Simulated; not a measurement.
# Bi₂Te₃: geometry relaxation (part 1 of 2)

The run: geometry relaxation of Bi₂Te₃ (slab, 10 atoms in the cell). Method and program: DFT r2SCAN, scalar-relativistic, plane waves, PAW, no spin polarisation.

The structure derives from an entry of the Crystallography Open Database.

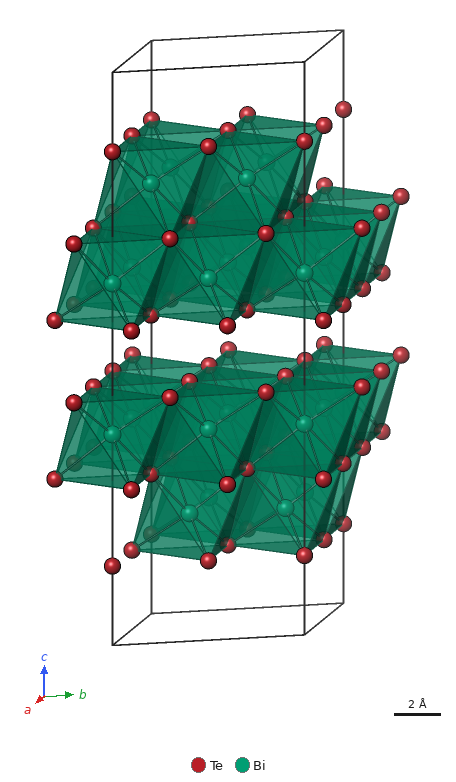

*The input geometry (polyhedral view of the 2 × 2 repeat of the cell, with the vacuum cut short, seen slightly off an axis; polyhedra are completed across the faces of the cell).*

## Summary

| quantity | value |
| --- | --- |
| outcome | converged |
| electrons treated | 156 |
| free energy | −91615.7825 eV |
| vacuum level above the Fermi level, top face | 4.96 eV |
| vacuum level above the Fermi level, bottom face | 4.96 eV |
| Fermi energy | 3.554 eV |
| gap on the k-point mesh | 1.00 eV |
| final volume | 562.76 Å³ |
| vacuum level above the Fermi level (upper face) | 4.96 eV |
| largest force (length of the vector) at the end | 0.001 eV/Å |
| hardware | 2 threads of Intel Xeon @ 2.70GHz, 189 GiB of memory available, shared host |
| wall time | 3.4 min (CPU time 6.4 min) |
| peak memory | 2.2 GiB |

The program warns: the exchange-correlation potential is rough where the density is thin. Spin–orbit coupling is left out, which matters for Bi.

## Input
```yaml
crystal:
  lattice:
    - [4.4193009178, 0.0, 0.0]
    - [-2.2096504589, 3.8272268618, 0.0]
    - [0.0, 0.0, 33.2726709037]
  atoms:
    - { symbol: Te, position: [0.0, 0.0, 0.2254102179] }
    - { symbol: Bi, position: [0.3333333333, 0.6666666667, 0.2766590729] }
    - { symbol: Te, position: [0.6666666667, 0.3333333333, 0.3383243055] }
    - { symbol: Bi, position: [0.0, 0.0, 0.399989538] }
    - { symbol: Te, position: [0.3333333333, 0.6666666667, 0.451238393] }
    - { symbol: Te, position: [0.6666666667, 0.3333333333, 0.548761607] }
    - { symbol: Bi, position: [0.0, 0.0, 0.600010462] }
    - { symbol: Te, position: [0.3333333333, 0.6666666667, 0.6616756945] }
    - { symbol: Bi, position: [0.6666666667, 0.3333333333, 0.7233409271] }
    - { symbol: Te, position: [0.0, 0.0, 0.7745897821] }
basis:
  ecutwfc: 500
kpoints:
  mp_grid: { grid: [6, 6, 1] }
hamiltonian:
  xc: r2scan
scf:
  occupations: { method: gaussian, width: 0.05 }
output:
  forces: true
  eigenvalues: true
  write_density: true
  write_potential: true
  elf: true
  volumetric_format: npy
relax:
  adjacent_minimum: "off"
  f_tol: 0.02
  max_steps: 60
efield:
  axis: 3
  dipole_correction: true
```

Command:
```bash
dft run input.yaml --threads 2 --pin off --max-ram 5120MiB --backend cpu --events-out ev --progress --plain --runs-dir out
```

## What the program printed
```
Engine: dft, x86_64-unknown-linux-gnu
Pseudopotentials: kind: paw
Pseudopotential: Te, paw, valence charge 16, recommended cutoff 500 eV (meta_gga), Te.paw
Pseudopotential: Bi, paw, valence charge 15, recommended cutoff 500 eV (meta_gga), Bi.paw
Functional definition: r2SCAN
  parameter k0 = 0.174
  parameter k1 = 0.065
  parameter a1 = 4.9479
  exchange = r2scan_x(k0 = k0, k1 = k1, a1 = a1)
  correlation = r2scan_c
Crystal: 10 atoms, lattice volume = 562.763 Å³
Basis set: ecut = 500 eV, 14089 PW (Γ), exchange–correlation on 144×144×972 points (64 copies of the dense FFT grid, shifted against one another)
Bands: 94, of which v1, the nominal top of the filled ones, is band 78 counted from 1 (77 counted from 0)
Symmetry: 6 space group operations
k-points: 7 of 36 (time reversal used)
Non-local potential: Te, projectors of the file, l = 0: 2, l = 1: 2, l = 2: 2, l = 3: 2
Non-local potential: Bi, projectors of the file, l = 0: 2, l = 1: 2, l = 2: 2, l = 3: 2
PAW form: soft (Blöchl's): semilocal exchange-correlation on the pseudo side does not see the compensation charge
PAW frozen core: Te, regenerated for the run's functional (the file was generated under x = pbe(κ = 0.804, μ = 0.2195149727645171), c = pbe(β = 0.06672455060314922))
PAW frozen core: Bi, regenerated for the run's functional (the file was generated under x = pbe(κ = 0.804, μ = 0.2195149727645171), c = pbe(β = 0.06672455060314922))
PAW one-centre angular grid: Te, 590 points (default); XC on 160 Gauss nodes
PAW one-centre angular grid: Bi, 590 points (default); XC on 160 Gauss nodes
Initial density: superposition of atomic densities (neutral atoms: chi_scale 0, normalization atom), corrected by the library's trained network
Initial wavefunctions: pseudopotential atomic-orbital guess
Functional: x = r2scan, c = r2scan; τ floored in thin density (d = 2e-4 eV/Å³)
SCF iter   1: F=—  HF=-91615.759540 eV  |F-HF|=—  |Δ(HF+E_count)|=         —  Δρ=2.71e-3  dr2=1.43e-1  dr2_τ=1.19e-2  ethr=1.77e-3  p=0.000 e·Å  D=2.37e-13 V/Å  ΔV_dip=-0.00 eV  dr2_dipole=4.45e-8  V_vac-E_F(+/−)=4.78/4.78 eV  ⟨swp⟩=9.7  Hψ=3015  notcnv=0  defer=9
efield: sawtooth ramp at fractional position 0.9500 (placed from the atoms, in the widest stretch of the axis that holds none; the zero of the levels goes with the place), width 0.1000; the density the first Hamiltonian is built on has a dipole p = 0.000 e·Å; the dipole correction subtracts the counter field D = 2.37e-13 V/Å, which shifts the + side's vacuum level by -0.00 eV against the − side's; the planar-averaged density in the ramp window peaks in size at 2.0e-5 e/Å³
preconditioner: auto → Resta (q_TF=auto, 2.203 Å⁻¹)  ε∞=2.8  [insulator: Δε(μ)=1.014 eV  Ē_g=8.739 eV  σ=0.050 eV  W_gap=1.00  n_scr=112 (ndim 8)  ℏωp=11.7 eV  f_vac=0.366  D(μ)=0.00/eV (n_scr^D=0)  ε∞_Penn≈2.8  vacuum switching on, ρ_ref=5.5e-3 e/Å³]
SCF iter   2: F=—  HF=-91615.786187 eV  |F-HF|=—  |Δ(HF+E_count)|=   2.66e-2  Δρ=1.68e-3  dr2=1.07e-1  dr2_τ=7.44e-4  ethr=9.20e-5  p=-0.000 e·Å  D=-3.31e-5 V/Å  ΔV_dip=0.00 eV  dr2_dipole=2.29e-7  V_vac-E_F(+/−)=5.05/5.05 eV  ⟨swp⟩=3.0  Hψ=932  notcnv=0  defer=68
SCF iter   3: F=—  HF=-91615.782903 eV  |F-HF|=—  |Δ(HF+E_count)|=   3.28e-3  Δρ=1.16e-3  dr2=6.76e-2  dr2_τ=1.65e-4  ethr=6.87e-5  p=0.000 e·Å  D=9.28e-6 V/Å  ΔV_dip=-0.00 eV  dr2_dipole=2.09e-7  V_vac-E_F(+/−)=4.85/4.85 eV  ⟨swp⟩=2.0  Hψ=723  notcnv=0  defer=68
SCF iter   4: F=—  HF=-91615.781976 eV  |F-HF|=—  |Δ(HF+E_count)|=   9.27e-4  Δρ=7.87e-4  dr2=1.82e-2  dr2_τ=7.98e-5  ethr=4.33e-5  p=-0.000 e·Å  D=-1.40e-5 V/Å  ΔV_dip=0.00 eV  dr2_dipole=9.05e-8  V_vac-E_F(+/−)=4.96/4.96 eV  ⟨swp⟩=2.0  Hψ=668  notcnv=0  defer=68
SCF iter   5: F=—  HF=-91615.781805 eV  |F-HF|=—  |Δ(HF+E_count)|=   1.71e-4  Δρ=4.10e-4  dr2=3.61e-3  dr2_τ=1.88e-5  ethr=1.16e-5  p=0.000 e·Å  D=4.71e-6 V/Å  ΔV_dip=-0.00 eV  dr2_dipole=7.47e-9  V_vac-E_F(+/−)=4.97/4.97 eV  ⟨swp⟩=1.1  Hψ=617  notcnv=0  defer=68
SCF iter   6: F=—  HF=-91615.782056 eV  |F-HF|=—  |Δ(HF+E_count)|=   2.52e-4  Δρ=1.13e-4  dr2=9.87e-5  dr2_τ=1.26e-6  ethr=2.32e-6  p=-0.000 e·Å  D=-5.69e-5 V/Å  ΔV_dip=0.00 eV  dr2_dipole=2.41e-6  V_vac-E_F(+/−)=4.97/4.96 eV  ⟨swp⟩=1.3  Hψ=676  notcnv=0  defer=68
SCF iter   7: F=—  HF=-91615.782108 eV  |F-HF|=—  |Δ(HF+E_count)|=   5.16e-5  Δρ=3.47e-5  dr2=5.70e-5  dr2_τ=1.07e-7  ethr=6.33e-8  p=0.001 e·Å  D=2.82e-4 V/Å  ΔV_dip=-0.01 eV  dr2_dipole=6.07e-5  V_vac-E_F(+/−)=4.96/4.97 eV  ⟨swp⟩=2.0  Hψ=786  notcnv=0  defer=68
SCF iter   8: F=-91615.782099 eV  HF=-91615.782105 eV  |F-HF|=5.78e-6  |Δ(HF+E_count)|=   2.65e-6  Δρ=1.58e-5  dr2=4.35e-6  dr2_τ=2.52e-8  ethr=6.41e-9  p=-0.000 e·Å  D=-6.90e-5 V/Å  ΔV_dip=0.00 eV  dr2_dipole=3.48e-6  V_vac-E_F(+/−)=4.97/4.96 eV  ⟨swp⟩=21.3  Hψ=6832  notcnv=0
SCF 1 converged in 8 iterations: F = -91615.782099 eV  dr2 = 4.35e-6
  greatest PAW one-centre occupation: 0.997 electrons in one spin orbital (limit 2), on the Te atom at site 4 (counted from 0), in its partial waves of l = 2
relax step   1: F+E_penalty+E_count = -91615.78209947 eV  Δ(F+E_penalty+E_count) = +0.000e0 eV  max|allowed force component| = 3.899e-2 eV/Å  Δτ_max = 0.0000 Å  (8 SCF iters, dr2 threshold 1.00e-5 eV, accepted)
Initial density: handed on by an earlier stage of this run
Initial wavefunctions: those handed on with the density
iter 1 solved again at ethr=2.78e-6 eV; its pass at ethr=3.10e-3 eV (dr2=4.34e-3 eV) is discarded
SCF iter   1: F=—  HF=-91615.772419 eV  |F-HF|=—  |Δ(HF+E_count)|=         —  Δρ=2.46e-4  dr2=4.38e-3  dr2_τ=1.05e-2  ethr=2.78e-6  p=-0.000 e·Å  D=-6.90e-5 V/Å  ΔV_dip=0.00 eV  dr2_dipole=1.08e-5  V_vac-E_F(+/−)=4.98/4.97 eV  ⟨swp⟩=2.0  Hψ=1731  notcnv=0  defer=68
efield: sawtooth ramp at fractional position 0.9500 (handed on by an earlier solve), width 0.1000; the density the first Hamiltonian is built on has a dipole p = -0.000 e·Å; the dipole correction subtracts the counter field D = -6.90e-5 V/Å, which shifts the + side's vacuum level by +0.00 eV against the − side's; the planar-averaged density in the ramp window peaks in size at 5.8e-6 e/Å³
preconditioner: auto → Resta (q_TF=auto, 2.203 Å⁻¹)  ε∞=2.8  [insulator: Δε(μ)=1.015 eV  Ē_g=8.740 eV  σ=0.050 eV  W_gap=1.00  n_scr=112 (ndim 8)  ℏωp=11.7 eV  f_vac=0.366  D(μ)=0.00/eV (n_scr^D=0)  ε∞_Penn≈2.8  vacuum switching on, ρ_ref=5.5e-3 e/Å³]
SCF iter   2: F=—  HF=-91615.783261 eV  |F-HF|=—  |Δ(HF+E_count)|=   1.08e-2  Δρ=3.78e-4  dr2=2.36e-2  dr2_τ=1.91e-5  ethr=2.78e-6  p=0.001 e·Å  D=4.07e-4 V/Å  ΔV_dip=-0.01 eV  dr2_dipole=9.62e-5  V_vac-E_F(+/−)=4.90/4.91 eV  ⟨swp⟩=2.0  Hψ=815  notcnv=0  defer=68  recentre
SCF iter   3: F=—  HF=-91615.782093 eV  |F-HF|=—  |Δ(HF+E_count)|=   1.17e-3  Δρ=1.36e-4  dr2=4.06e-4  dr2_τ=2.20e-6  ethr=2.78e-6  p=0.000 e·Å  D=2.73e-6 V/Å  ΔV_dip=-0.00 eV  dr2_dipole=1.73e-6  V_vac-E_F(+/−)=4.96/4.96 eV  ⟨swp⟩=2.0  Hψ=680  notcnv=0  defer=68
SCF iter   4: F=—  HF=-91615.782084 eV  |F-HF|=—  |Δ(HF+E_count)|=   8.89e-6  Δρ=8.02e-5  dr2=1.15e-4  dr2_τ=1.64e-6  ethr=2.60e-7  p=0.000 e·Å  D=1.24e-4 V/Å  ΔV_dip=-0.00 eV  dr2_dipole=4.33e-6  V_vac-E_F(+/−)=4.95/4.95 eV  ⟨swp⟩=2.4  Hψ=792  notcnv=0  defer=68
SCF iter   5: F=—  HF=-91615.782093 eV  |F-HF|=—  |Δ(HF+E_count)|=   9.22e-6  Δρ=4.34e-5  dr2=9.76e-5  dr2_τ=2.14e-7  ethr=7.36e-8  p=-0.001 e·Å  D=-2.10e-4 V/Å  ΔV_dip=0.01 eV  dr2_dipole=5.01e-5  V_vac-E_F(+/−)=4.96/4.95 eV  ⟨swp⟩=2.0  Hψ=781  notcnv=0  defer=68
SCF iter   6: F=—  HF=-91615.782182 eV  |F-HF|=—  |Δ(HF+E_count)|=   8.94e-5  Δρ=3.00e-5  dr2=2.35e-5  dr2_τ=6.30e-8  ethr=6.25e-8  p=0.001 e·Å  D=1.69e-4 V/Å  ΔV_dip=-0.01 eV  dr2_dipole=1.09e-5  V_vac-E_F(+/−)=4.95/4.96 eV  ⟨swp⟩=1.1  Hψ=659  notcnv=0  defer=68
SCF iter   7: F=—  HF=-91615.782181 eV  |F-HF|=—  |Δ(HF+E_count)|=   1.73e-6  Δρ=2.00e-5  dr2=5.52e-6  dr2_τ=2.66e-8  ethr=1.51e-8  p=0.000 e·Å  D=4.02e-5 V/Å  ΔV_dip=-0.00 eV  dr2_dipole=3.32e-8  V_vac-E_F(+/−)=4.95/4.96 eV  ⟨swp⟩=1.3  Hψ=608  notcnv=0  defer=68
SCF iter   8: F=—  HF=-91615.782180 eV  |F-HF|=—  |Δ(HF+E_count)|=   1.34e-7  Δρ=7.09e-6  dr2=2.95e-7  dr2_τ=6.13e-9  ethr=3.54e-9  p=0.000 e·Å  D=4.65e-5 V/Å  ΔV_dip=-0.00 eV  dr2_dipole=1.35e-12  V_vac-E_F(+/−)=4.95/4.96 eV  ⟨swp⟩=2.0  Hψ=808  notcnv=0  defer=68
SCF iter   9: F=-91615.782181 eV  HF=-91615.782181 eV  |F-HF|=2.75e-8  |Δ(HF+E_count)|=   1.42e-7  Δρ=1.80e-6  dr2=5.51e-8  dr2_τ=6.27e-10  ethr=6.41e-11  p=0.000 e·Å  D=4.71e-5 V/Å  ΔV_dip=-0.00 eV  dr2_dipole=5.30e-13  V_vac-E_F(+/−)=4.95/4.96 eV  ⟨swp⟩=18.1  Hψ=5288  notcnv=0
SCF 2 converged in 9 iterations: F = -91615.782181 eV  dr2 = 5.51e-8
relax step   2: F+E_penalty+E_count = -91615.78218052 eV  Δ(F+E_penalty+E_count) = -8.106e-5 eV  max|allowed force component| = 3.106e-2 eV/Å  Δτ_max = 0.0119 Å  (9 SCF iters, accepted)
SCF iter   1: F=—  HF=-91615.780306 eV  |F-HF|=—  |Δ(HF+E_count)|=         —  Δρ=1.13e-4  dr2=6.90e-4  dr2_τ=2.28e-3  ethr=6.97e-6  p=0.000 e·Å  D=4.71e-5 V/Å  ΔV_dip=-0.00 eV  dr2_dipole=8.13e-7  V_vac-E_F(+/−)=4.95/4.95 eV  ⟨swp⟩=2.0  Hψ=1008  notcnv=0  defer=68
efield: sawtooth ramp at fractional position 0.9500 (handed on by an earlier solve), width 0.1000; the density the first Hamiltonian is built on has a dipole p = 0.000 e·Å; the dipole correction subtracts the counter field D = 4.71e-5 V/Å, which shifts the + side's vacuum level by -0.00 eV against the − side's; the planar-averaged density in the ramp window peaks in size at 6.5e-6 e/Å³
preconditioner: auto → Resta (q_TF=auto, 2.203 Å⁻¹)  ε∞=2.8  [insulator: Δε(μ)=0.989 eV  Ē_g=8.738 eV  σ=0.050 eV  W_gap=1.00  n_scr=112 (ndim 8)  ℏωp=11.7 eV  f_vac=0.365  D(μ)=0.00/eV (n_scr^D=0)  ε∞_Penn≈2.8  vacuum switching on, ρ_ref=5.5e-3 e/Å³]
SCF iter   2: F=—  HF=-91615.782550 eV  |F-HF|=—  |Δ(HF+E_count)|=   2.24e-3  Δρ=1.49e-4  dr2=3.40e-3  dr2_τ=3.03e-6  ethr=4.43e-7  p=-0.000 e·Å  D=-8.31e-5 V/Å  ΔV_dip=0.00 eV  dr2_dipole=7.18e-6  V_vac-E_F(+/−)=4.98/4.98 eV  ⟨swp⟩=2.0  Hψ=997  notcnv=0  defer=68
SCF iter   3: F=—  HF=-91615.782389 eV  |F-HF|=—  |Δ(HF+E_count)|=   1.61e-4  Δρ=5.82e-5  dr2=1.44e-4  dr2_τ=3.91e-7  ethr=4.43e-7  p=0.000 e·Å  D=4.36e-5 V/Å  ΔV_dip=-0.00 eV  dr2_dipole=6.22e-7  V_vac-E_F(+/−)=4.95/4.96 eV  ⟨swp⟩=2.0  Hψ=676  notcnv=0  defer=68
SCF iter   4: F=—  HF=-91615.782382 eV  |F-HF|=—  |Δ(HF+E_count)|=   7.08e-6  Δρ=3.04e-5  dr2=2.07e-5  dr2_τ=2.49e-7  ethr=9.23e-8  p=-0.000 e·Å  D=-3.20e-5 V/Å  ΔV_dip=0.00 eV  dr2_dipole=1.72e-6  V_vac-E_F(+/−)=4.96/4.96 eV  ⟨swp⟩=2.0  Hψ=652  notcnv=0  defer=68
SCF iter   5: F=—  HF=-91615.782463 eV  |F-HF|=—  |Δ(HF+E_count)|=   8.13e-5  Δρ=2.33e-5  dr2=3.64e-5  dr2_τ=7.81e-8  ethr=1.33e-8  p=0.001 e·Å  D=1.95e-4 V/Å  ΔV_dip=-0.01 eV  dr2_dipole=2.42e-5  V_vac-E_F(+/−)=4.96/4.96 eV  ⟨swp⟩=2.0  Hψ=870  notcnv=0  defer=68  recentre
SCF iter   6: F=—  HF=-91615.782461 eV  |F-HF|=—  |Δ(HF+E_count)|=   2.44e-6  Δρ=1.33e-5  dr2=9.46e-6  dr2_τ=1.81e-8  ethr=1.33e-8  p=-0.000 e·Å  D=-9.19e-5 V/Å  ΔV_dip=0.00 eV  dr2_dipole=8.88e-6  V_vac-E_F(+/−)=4.96/4.96 eV  ⟨swp⟩=2.0  Hψ=684  notcnv=0  defer=68
SCF iter   7: F=—  HF=-91615.782460 eV  |F-HF|=—  |Δ(HF+E_count)|=   7.52e-7  Δρ=8.62e-6  dr2=7.60e-7  dr2_τ=4.33e-9  ethr=6.07e-9  p=0.000 e·Å  D=1.83e-5 V/Å  ΔV_dip=-0.00 eV  dr2_dipole=2.42e-9  V_vac-E_F(+/−)=4.96/4.96 eV  ⟨swp⟩=1.1  Hψ=592  notcnv=0  defer=68
SCF iter   8: F=—  HF=-91615.782460 eV  |F-HF|=—  |Δ(HF+E_count)|=   2.24e-8  Δρ=2.68e-6  dr2=1.28e-7  dr2_τ=6.94e-10  ethr=4.87e-10  p=0.000 e·Å  D=1.60e-5 V/Å  ΔV_dip=-0.00 eV  dr2_dipole=5.47e-10  V_vac-E_F(+/−)=4.96/4.96 eV  ⟨swp⟩=2.1  Hψ=887  notcnv=0  defer=68
SCF iter   9: F=-91615.782460 eV  HF=-91615.782460 eV  |F-HF|=3.14e-9  |Δ(HF+E_count)|=   4.71e-9  Δρ=9.71e-7  dr2=1.24e-8  dr2_τ=1.14e-10  ethr=6.41e-11  p=0.000 e·Å  D=1.73e-5 V/Å  ΔV_dip=-0.00 eV  dr2_dipole=2.93e-11  V_vac-E_F(+/−)=4.96/4.96 eV  ⟨swp⟩=16.6  Hψ=4839  notcnv=0
SCF 3 converged in 9 iterations: F = -91615.782460 eV  dr2 = 1.24e-8
relax step   3: F+E_penalty+E_count = -91615.78246009 eV  Δ(F+E_penalty+E_count) = -2.796e-4 eV  max|allowed force component| = 9.801e-4 eV/Å  Δτ_max = 0.0056 Å  (9 SCF iters, accepted)
iter 1 solved again at ethr=8.00e-12 eV; its pass at ethr=3.10e-3 eV (dr2=1.25e-8 eV) is discarded
SCF iter   1: F=—  HF=-91615.782460 eV  |F-HF|=—  |Δ(HF+E_count)|=         —  Δρ=9.71e-7  dr2=1.24e-8  dr2_τ=1.14e-10  ethr=8.00e-12  p=0.000 e·Å  D=1.73e-5 V/Å  ΔV_dip=-0.00 eV  dr2_dipole=2.93e-11  V_vac-E_F(+/−)=4.96/4.96 eV  ⟨swp⟩=1.7  Hψ=1859  notcnv=0
efield: sawtooth ramp at fractional position 0.9500 (kept from the solve that this one continues, or follows in the run), width 0.1000; the density the first Hamiltonian is built on has a dipole p = 0.000 e·Å; the dipole correction subtracts the counter field D = 1.73e-5 V/Å, which shifts the + side's vacuum level by -0.00 eV against the − side's; the planar-averaged density in the ramp window peaks in size at 6.5e-6 e/Å³
preconditioner: auto → Resta (q_TF=auto, 2.203 Å⁻¹)  ε∞=2.8  [insulator: Δε(μ)=0.997 eV  Ē_g=8.737 eV  σ=0.050 eV  W_gap=1.00  n_scr=112 (ndim 8)  ℏωp=11.7 eV  f_vac=0.365  D(μ)=0.00/eV (n_scr^D=0)  ε∞_Penn≈2.8  vacuum switching on, ρ_ref=5.5e-3 e/Å³]
SCF iter   2: F=-91615.782460 eV  HF=-91615.782460 eV  |F-HF|=2.12e-8  |Δ(HF+E_count)|=   2.66e-9  Δρ=5.79e-7  dr2=2.58e-8  dr2_τ=3.79e-11  ethr=7.98e-12  p=0.000 e·Å  D=1.65e-5 V/Å  ΔV_dip=-0.00 eV  dr2_dipole=6.65e-11  V_vac-E_F(+/−)=4.96/4.96 eV  ⟨swp⟩=9.4  Hψ=4042  notcnv=0
SCF 4 converged in 2 iterations: F = -91615.782460 eV  dr2 = 2.58e-8
```

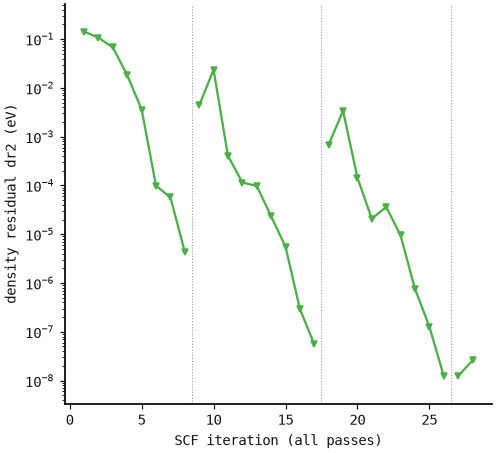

*Convergence of the self-consistent field: density residual dr2 against the SCF iteration. Dotted lines part the SCF passes that the log prints in full.*

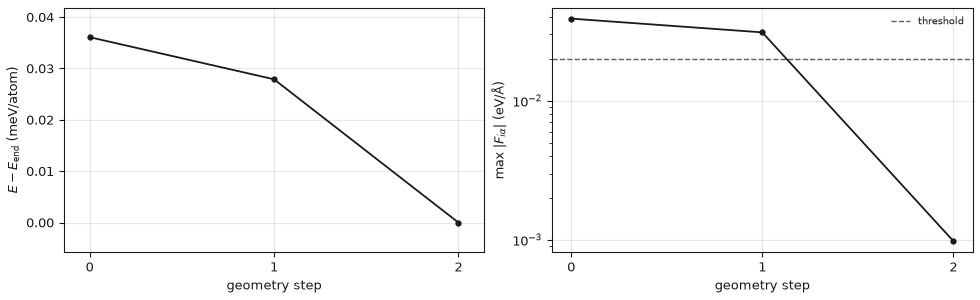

*Progress of the relaxation, step by step (the first geometry is step 0 here and step 1 in the log).*

Over 2 geometry steps the energy falls by next to nothing (0.0 meV per atom). Largest force component: 0.039 eV/Å at the start, 0.00098 eV/Å at the end. The largest moves, 0.006 Å, are those of Bi4 and Bi7. Largest moves by element: Bi 0.006 Å, Te 0.002 Å. The lattice vectors keep their values. (Atoms are counted from 1 in the order of the input.)
